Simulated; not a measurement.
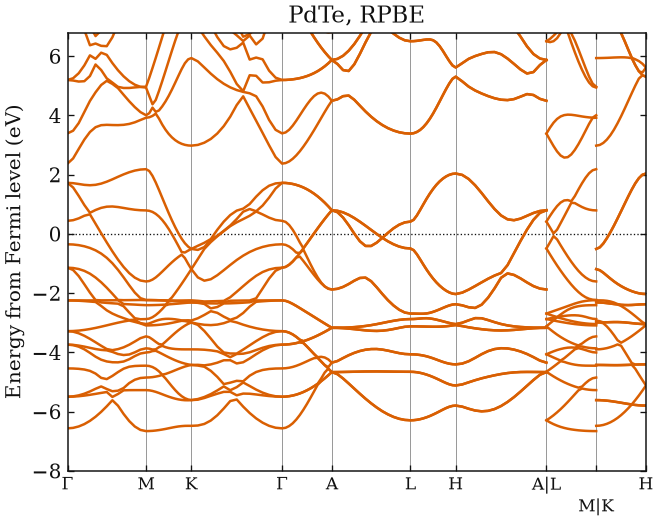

Describe the figure.

Band structure of NiAs-type PdTe, space group P6_3/mmc (No. 194), 4 atoms in the cell (a = 4.152 Å, c = 5.672 Å (hexagonal axes)). RPBE, built-in PAW, no spin polarisation, no spin-orbit coupling, 7×7×5 k mesh, 420 eV cutoff, Fermi-Dirac smearing of 0.05 eV. Energies are counted from the Fermi level.

A metal: bands cross the Fermi level along this path. At H the nearest levels lie 2.03 eV below and 2.04 eV above the Fermi level.

Spin-orbit coupling is left out, which matters for Te. The PAW data sets were made with another functional. The k mesh is thin for a metal, so its Fermi level is uncertain. The cell is at 7 GPa in this functional. Bands are joined in order of energy, so crossings between the computed points show as kinks or gaps.

Time and hardware: the RPBE band structure behind this (4 atoms in its input) took 2.5 s on 2 threads of AMD EPYC 9R45 (Zen 5), with a peak memory of 0.52 GiB. The host was shared, so the time is rough. The program was a development build.
